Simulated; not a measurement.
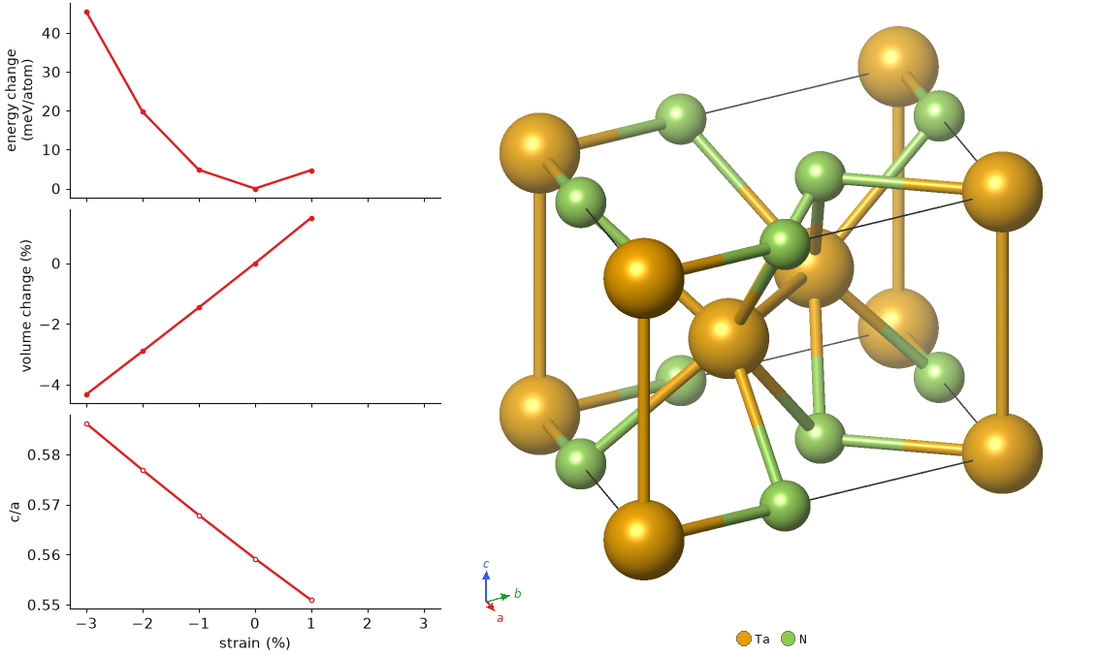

The plot gives the computed energy change, volume change and c/a against strain for TaN, space group P-62m (No. 189). The cell is drawn beside the plot.

Cell as given: a = 5.179 Å, b = 5.179 Å, c = 2.896 Å, α = 90.00°, β = 90.00°, γ = 120.00°; 6 atoms.

Computed with an electronic-structure code: energy, stress and cell of a relaxed crystal along a series of strains, atoms and what the cell freedom names relaxed within the symmetry; plane waves with PAW datasets, Γ-centred k mesh; energies extrapolated to zero smearing. Level: PBEsol, no spin polarisation.

- wave cutoff: 420 eV
- k mesh: 12×12×12
- occupations: Gaussian
- smearing width: 0.1 eV
- strain kind: biaxial in the ab plane
- cell freedom: length and tilt of c free

The points at strain 2 % and 3 % are left out of the plot. What values does the calculation give there?

```tsv
strain (%)	energy change (meV/atom)	volume change (%)	c/a
2	18.64	3.06	0.5431
3	41.34	4.68	0.5357
```

Wall-clock times with 6 atoms in the input: PBEsol single point, 23 s; PBEsol cell relaxation (6 runs), 2.2 to 3.5 min each. They ran on one thread of Arm Neoverse V2. The times give a sense of scale, and aren't a controlled comparison. The hosts were shared with other jobs. The program was a development build.
